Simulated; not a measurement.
System: ScF₃, space group Pm-3m (No. 221).

Structure:
```
CELL_PARAMETERS angstrom
4.01245 0.00000 0.00000
0.00000 4.01245 0.00000
0.00000 0.00000 4.01245
ATOMIC_POSITIONS crystal
Sc 0.00000 0.00000 0.00000
F 0.00000 0.00000 0.50000
F 0.00000 0.50000 0.00000
F 0.50000 0.00000 0.00000
```

Computed with an electronic-structure code: Born effective charges by linear response at the zone centre, in units of the proton charge, Cartesian axes of the given cell; plane-wave DFT, no spin polarisation. Level: LDA.

| setting | value |
| --- | --- |
| k mesh | 7×7×7 |
| occupations | fixed |
| potentials | built-in PAW |
| wave cutoff | 420 eV |
| density cutoff | 1680 eV |
| program settings | xc grid level 2, xc grid task field_response |

What does the calculation give for the mean Born effective charge of each atom? The cases: Sc; F 1; F 2; F 3.

The largest in size is that of Sc, 3.97 e, and the charges add up to 0.00 e. F 1, F 2 and F 3 are equally anisotropic; for F 1: its diagonal components run from −2.69 to −0.64 e. The Born charge xx, in e, is 3.974 for Sc, −0.641 for F 1, −0.641 for F 2 and −2.693 for F 3. The Born charge zz, in e, is 3.974 for Sc, −2.693 for F 1, −0.641 for F 2 and −0.641 for F 3.

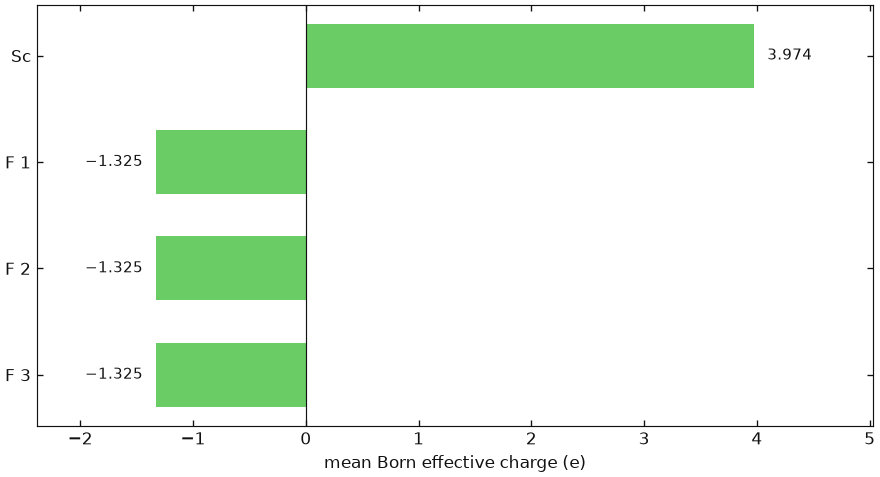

Cost: the run behind this (4 atoms in its input) took 13 s on 2 threads of Intel Xeon at 2.5 GHz (Skylake/Cascade Lake), with a peak memory of 0.48 GiB. Launch command: `dft run input.yaml --threads 2 --pin off --max-ram 5632MiB --backend cpu --events-out ev --progress --plain --runs-dir out`. The host was shared with other jobs. The program was a development build.
